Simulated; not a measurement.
# Ba: 8 runs along one coordinate

System: Ba (Fmmm, 1 atom in the cell).
Method: DFT PBE, scalar-relativistic, plane waves, PAW, no spin polarisation.

The 8 runs differ only in the geometry, by a strain of the cell at fixed fractional positions. Against run 5, the strain is εxx = −0.01 η, εxz = η and εzz = −0.01 η. The structure derives from an entry of the Crystallography Open Database.

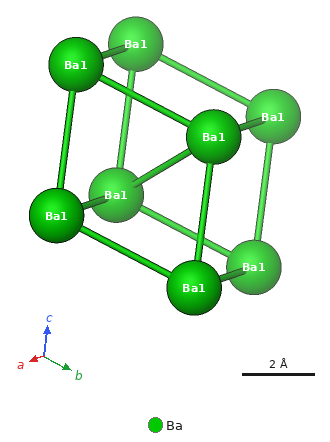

Figure 1. The structure of run 5 (ball-and-stick view of the cell of the calculation, seen slightly off an axis; atoms are numbered from 1 in the order of the input).

**Input of run 5**
```yaml
crystal:
  lattice:
    - [-2.4912656386, 2.5100913235, 2.4912656386]
    - [2.5289170084, -2.5100913235, 2.5289170084]
    - [2.4912656386, 2.5100913235, -2.4912656386]
  atoms:
    - { symbol: Ba, position: [0.0, 0.0, 0.0] }
basis:
  ecutwfc: 420
kpoints:
  mp_grid: { grid: [18, 18, 18] }
hamiltonian:
  xc: pbe
scf:
  occupations: { method: gaussian, width: 0.15 }
output:
  forces: true
  stress: true
  eigenvalues: true
```

Lattice vectors (Å) and fractional positions of run 5:
```
  -2.491266    2.510091    2.491266
   2.528917   -2.510091    2.528917
   2.491266    2.510091   -2.491266
Ba  0.000000  0.000000  0.000000
```

Run 7 differs from it as follows:
```diff
-    - [-2.4912656386, 2.5100913235, 2.4912656386]
-    - [2.5289170084, -2.5100913235, 2.5289170084]
-    - [2.4912656386, 2.5100913235, -2.4912656386]
+    - [-2.4724399536, 2.5100913235, 2.4724399536]
+    - [2.5477426934, -2.5100913235, 2.5477426934]
+    - [2.4724399536, 2.5100913235, -2.4724399536]
```

**Results, with one run withheld**

```tsv
run	strain parameter η (%)	free energy per atom, from the lowest run given (meV)	pressure (GPa)
1	−2.7502	3.23	0.01
2	−1.7501	0.77	0.01
3	−0.5000	0.00	0.00
4	−0.2500	0.15	0.00
5	0.0000	0.41	0.00
6	0.5000	1.23	0.01
7	0.7500	?	?
8	1.0001	2.46	0.01
```

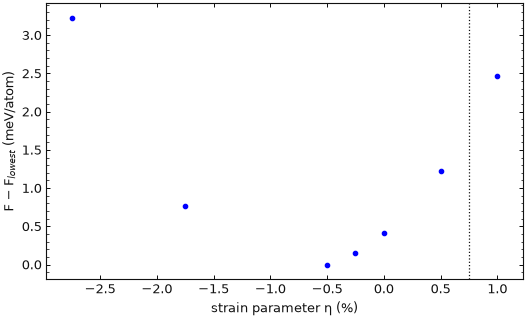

Figure 2. Free energy per atom of the runs given; the dotted line marks run 7.

Estimate the energy of run 7 from the others.

A cubic polynomial in the coordinate, fitted to the 7 runs given, misses them by under 0.01 meV per atom. With x = η + 0.5357, it reads F = −0.014393 + 0.35033 x + 0.82059 x² + 0.00035753 x³ (meV per atom). At run 7 it gives 1.79 meV per atom, and the run itself gives 1.79. The fit has its minimum at η = −0.7492 %.

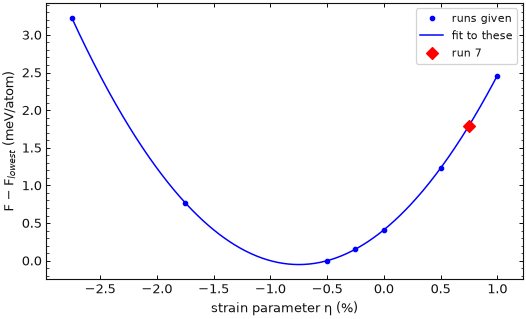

Figure 3. The fit and the withheld run.

**Output, shortened to warnings, some set-up lines, iterations and results (run 7)**
```
Basis set: ecut = 420 eV, 1231 PW (Γ), exchange–correlation on 60×60×60 points (8 copies of the dense FFT grid, shifted against one another)
Symmetry: 8 space group operations
k-points: 865 of 5832
Initial density: superposition of atomic densities (neutral atoms: chi_scale 0, normalization atom), corrected by the library's trained network
[...]
SCF iter   1: F=—  HF=-5949.545329 eV  |F-HF|=—  |Δ(HF+E_count)|=         —  Δρ=9.96e-4  dr2=9.45e-4  ethr=1.77e-3  ⟨swp⟩=7.5  Hψ=76020  notcnv=0
SCF iter   2: F=—  HF=-5949.545360 eV  |F-HF|=—  |Δ(HF+E_count)|=   3.14e-5  Δρ=6.97e-4  dr2=4.84e-4  ethr=9.45e-6  ⟨swp⟩=2.3  Hψ=17544  notcnv=0
SCF iter   3: F=—  HF=-5949.545368 eV  |F-HF|=—  |Δ(HF+E_count)|=   8.36e-6  Δρ=1.15e-4  dr2=1.02e-5  ethr=4.84e-6  ⟨swp⟩=2.9  Hψ=12139  notcnv=0
SCF iter   4: F=—  HF=-5949.545371 eV  |F-HF|=—  |Δ(HF+E_count)|=   2.20e-6  Δρ=5.43e-5  dr2=1.05e-6  ethr=1.02e-7  ⟨swp⟩=2.2  Hψ=12243  notcnv=0
SCF iter   5: F=-5949.545372 eV  HF=-5949.545372 eV  |F-HF|=2.11e-8  |Δ(HF+E_count)|=   1.08e-6  Δρ=7.32e-6  dr2=3.79e-8  ethr=1.05e-8  ⟨swp⟩=2.0  Hψ=11249  notcnv=0
SCF iter   6: F=-5949.545372 eV  HF=-5949.545372 eV  |F-HF|=1.64e-9  |Δ(HF+E_count)|=   2.50e-8  Δρ=1.41e-6  dr2=1.49e-9  ethr=3.79e-10  ⟨swp⟩=3.2  Hψ=31578  notcnv=0
SCF 1 converged in 6 iterations: F = -5949.545372 eV  dr2 = 1.49e-9
SCF converged after 6 iterations
Free energy (F): -5949.545372 eV
Harris-Foulkes:  -5949.545372 eV  (|F-HF|=1.64e-9)
Internal energy: -5949.531383 eV  (E = F + TS)
E sigma→0 (E₀):  -5949.538377 eV
Entropy (-TS):   -0.013989 eV (-13.989 meV/atom)
Fermi energy:    5.800687 eV
--- Per-component energies (eV) ---
  E_band       = -85.251308
  E_kinetic    = 166.360855
  E_local      = -378.109642  (includes V_loc(G=0)·N_el)
  E_nonlocal   = 57.091335
  E_hartree    = 119.358210
  E_xc         = -166.486569
  E_vxc        = -133.544648  (∫ρ·V_xc dr)
  E_paw        = -5225.824420  (= ΣΔE_a)
  E_vpaw       = -35.765794  (= ΣTr[D̂ρ^β])
  E_aug_tail   = -0.000002  (compensation charges beyond the density's cutoff)
  E_ewald      = -521.921150
  E_smearing   = -0.013989  (= −TS)
  E_closure    = 0.000000  (closes the sum)
  Σ components = -5949.545372   (vs F -5949.545372, Δ=0.00e0)
--- Forces (eV/Å), atoms counted from 1 ---
  atom   1  Ba     0.00000000     0.00000000     0.00000000
  max |Σ_I F_I| component: 7.70e-34 eV/Å
--- Stress (GPa, compression-positive) ---
        0.002763       0.000000      -0.311328
        0.000000       0.017391      -0.000000
       -0.311328      -0.000000       0.002763
  P = ⅓ Tr σ = 0.0076 GPa (0.076 kbar)
```

Run times: 8 timed runs behind this (PBE single point) took 21 to 30 s of wall time each (median 22 s), on one thread (processor not recorded). The program was a development build.
